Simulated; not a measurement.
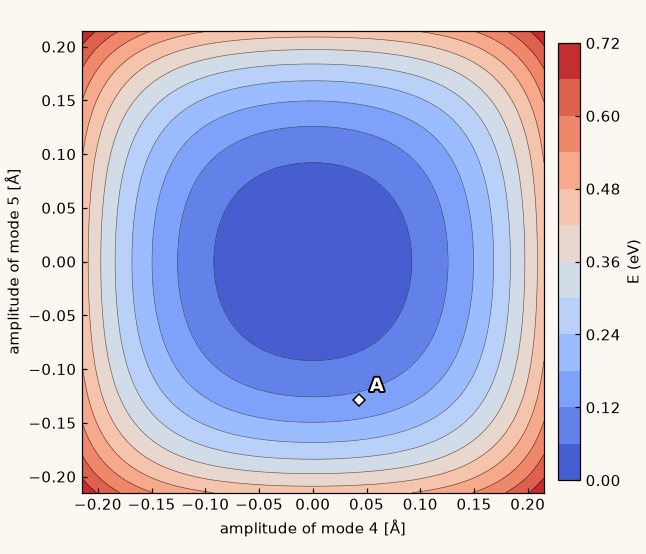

MgO (Fm-3m, No. 225; 2 atoms in the cell). The energy is mapped over two normal modes frozen in (zone-centre modes of the 2-atom cell of this scan). Coordinates scanned: (1) amplitude of mode 4 (365 cm⁻¹), largest displacement; (2) amplitude of mode 5 (365 cm⁻¹), largest displacement. Nothing is relaxed (the cell and all other modes fixed). The scan uses an 11 × 11 grid; 21 points were computed and 100 follow by symmetry. Points are written as (first, second). Energies are in eV per cell, from the lowest grid point. These are results of DFT PBE, scalar-relativistic, plane waves, PAW, not measurements. Settings: cutoff 520 eV, k-mesh 10×10×10, gaussian smearing 0.05 eV, no spin polarisation.

The picture shows filled contours, the point A. Between grid points the surface is interpolated.

Q: Which way does the force act at A, and how strong is it?

A: A, at (0.043 Å, −0.129 Å), is not a stationary point. The computed force is 0.47 eV for each Å towards smaller values of the first coordinate and 2.2 eV for each Å towards larger values of the second coordinate.

PAW datasets: the set soft_1.

Cost: the run behind this (2 atoms in its input) took 43 s of wall time on one thread of AMD EPYC 9R45 (Zen 5). The command was `dft run input.yaml --threads 1 --pin off --max-ram 2048MiB --backend cpu --events-out ev --progress --plain --runs-dir out`. The host was shared with other jobs. The program was a development build.
